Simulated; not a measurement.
**Zr$_{15}$RuO$_{32}$ (cell with a defect): density, localisation and related maps**

```
Ru Zr O
1.0
     5.32379   -5.09810   -5.12797
    -5.32379   -5.09810    5.12797
    -5.32379    5.09810   -5.12797
Ru Zr O
1 15 32
Direct
  0.23052 0.08472 0.06724
  0.76425 0.11767 0.61105
  0.75728 0.61751 0.10912
  0.24667 0.61783 0.60910
  0.49159 0.10503 0.85074
  0.99513 0.10677 0.35529
  0.98976 0.59433 0.85937
  0.49147 0.60554 0.36256
  0.73241 0.88053 0.89017
  0.24265 0.88391 0.37826
  0.24474 0.37869 0.89619
  0.73618 0.38320 0.39209
  0.50578 0.89961 0.14214
  0.00602 0.89112 0.62750
  0.00789 0.39523 0.14272
  0.50640 0.40291 0.64122
  0.49888 0.15631 0.15178
  0.02013 0.15430 0.63543
  0.01223 0.64852 0.13241
  0.50641 0.66174 0.64542
  0.22614 0.84542 0.01858
  0.73545 0.85012 0.52170
  0.72938 0.34750 0.02007
  0.23001 0.35209 0.51435
  0.66631 0.03763 0.76510
  0.17183 0.04104 0.25451
  0.17079 0.53583 0.77279
  0.67827 0.54660 0.27373
  0.48132 0.88346 0.89268
  0.98646 0.87646 0.37993
  0.98692 0.36508 0.89101
  0.52117 0.41473 0.42458
  0.48622 0.95992 0.38413
  0.97711 0.96524 0.87855
  0.97728 0.46095 0.37912
  0.48145 0.45817 0.88373
  0.72322 0.84167 0.10871
  0.23114 0.84535 0.60110
  0.24245 0.33391 0.11735
  0.73778 0.34497 0.61801
  0.90972 0.14626 0.12680
  0.41322 0.14947 0.62397
  0.41188 0.64638 0.12881
  0.93293 0.65453 0.63867
  0.76624 0.13091 0.35978
  0.26156 0.12157 0.85705
  0.26265 0.62524 0.35675
  0.76669 0.63401 0.86062
```

Spin-polarised.

Theory: DFT PBE, scalar-relativistic, plane waves, PAW.

Core electrons are frozen (PAW), and the valence fields are smoothed inside the atomic spheres.

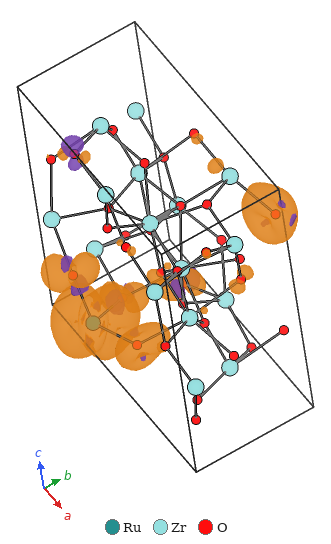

Figure 1. Isosurfaces of the magnetisation density (up minus down) at +0.008 (orange) and −0.008 e/Å³ (purple), seen slightly off an axis. Sticks mark near contacts.

Q: Which atoms carry the moments, and with what signs?

A: The largest spin moments sit on Ru: +1.1 μB in one cell of 48 atoms, with smaller moments on O (up to +0.15 μB): with much of the spin spread outside that site. The cell of the calculation (48 atoms) carries 2.0 μB of net spin moment.

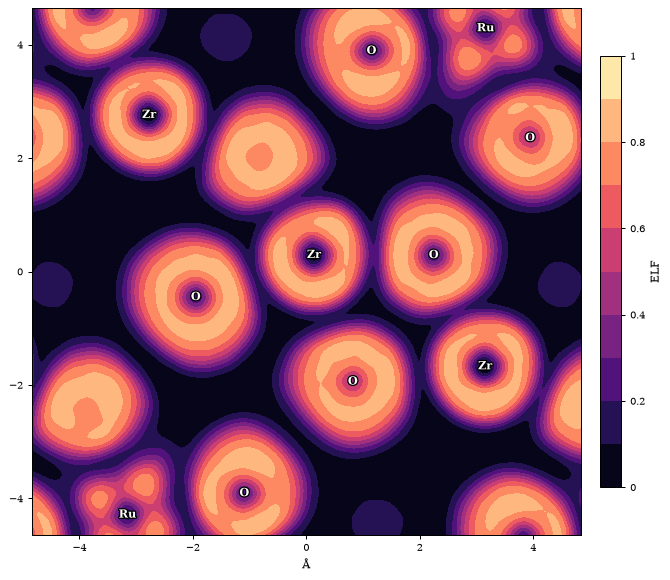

Figure 2. ELF on the (100) plane of the calculation cell.

Q: Describe what can be read from this map.

A: Atoms in the plane: Ru, Zr and O. Atoms just off the plane (O, 0.4 Å away) can leave unmarked features too. Ru–O (2.04 Å): the ELF peaks at about 0.80 in the valence shell of O, 0.6 Å from its nucleus, and is about 0.20 at the midpoint: no shared electron pair shows on this line. Ru–O (2.10 Å): the ELF peaks at about 0.85 in the valence shell of O, 0.6 Å from its nucleus, and is about 0.15 at the midpoint (no localised pair shows between them). Zr–O (2.12 Å): the ELF peaks at about 0.85 in the valence shell of O, 0.6 Å from its nucleus, and drops to about 0.20 between the two atoms: no localised pair shows between them. The features right at Ru and Zr lie inside the PAW spheres, where the map follows smoothed inner orbitals and isn't to be read closely.

Q: Does the calculation make it a metal, or give it a gap?

A: It is gapped, with a Kohn–Sham gap of 0.28 eV at the computed k-points (the band edges may lie off the mesh, which would make the gap smaller).

Timing: a run of the PBE relaxation behind this (48 atoms in its input) took 8.6 min of wall time on 4 threads of Arm Neoverse V2, with a peak memory of 3 GiB. Launch command: `dft run input.yaml --threads 4 --pin off --max-ram 10240MiB --backend cpu --events-out ev --progress --plain --runs-dir out`. The host was shared, and the program was a development build.
